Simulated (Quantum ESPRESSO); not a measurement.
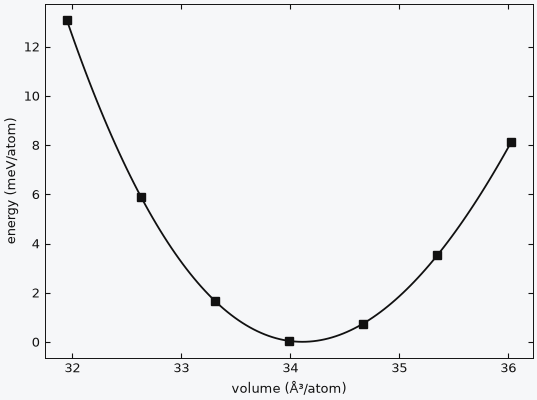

The plot gives the computed energy against volume.

Computed with Quantum ESPRESSO 7.5: plane-wave DFT, no spin polarisation; energies at scaled volumes of the given cell, shape and fractions fixed, counted from the fit's minimum, third-order Birch-Murnaghan fit. Level: PBEsol.

Q: For which of these solids was it computed?
A. GaN, P6_3mc (No. 186)
B. P, Cmce (No. 64)
C. Br, Cmce (No. 64)

A: C, Br: energy from 0.04 meV/atom to 13.09 meV/atom, V0 34.11 Å³/atom, B0 26.9 GPa. The others give: P, energy from 0.35 meV/atom to 20.44 meV/atom, V0 20.28 Å³/atom, B0 76.1 GPa; GaN, energy from 0.50 meV/atom to 35.14 meV/atom, V0 11.41 Å³/atom, B0 188 GPa.

For Br, limits of the calculation: the atomic fractions, and in a volume scan the shape, are frozen while scaling, which makes layered, chain and framework solids too stiff.

For GaN, limits of the calculation: the atomic fractions, and in a volume scan the shape, are frozen while scaling, which makes layered, chain and framework solids too stiff.

For P, limits of the calculation: the atomic fractions, and in a volume scan the shape, are frozen while scaling, which makes layered, chain and framework solids too stiff.

Timing: 3 timed runs behind this (PBEsol equation of state; inputs of 4 atoms) needed 4.5 to 10 min of wall time each, on one thread of Arm Neoverse V1 or Intel Xeon Platinum 8259CL (Skylake/Cascade Lake). Launch command: `OMP_NUM_THREADS=1 pw.x -in pw.in > pw.out`. The hosts were shared, so the times are rough.
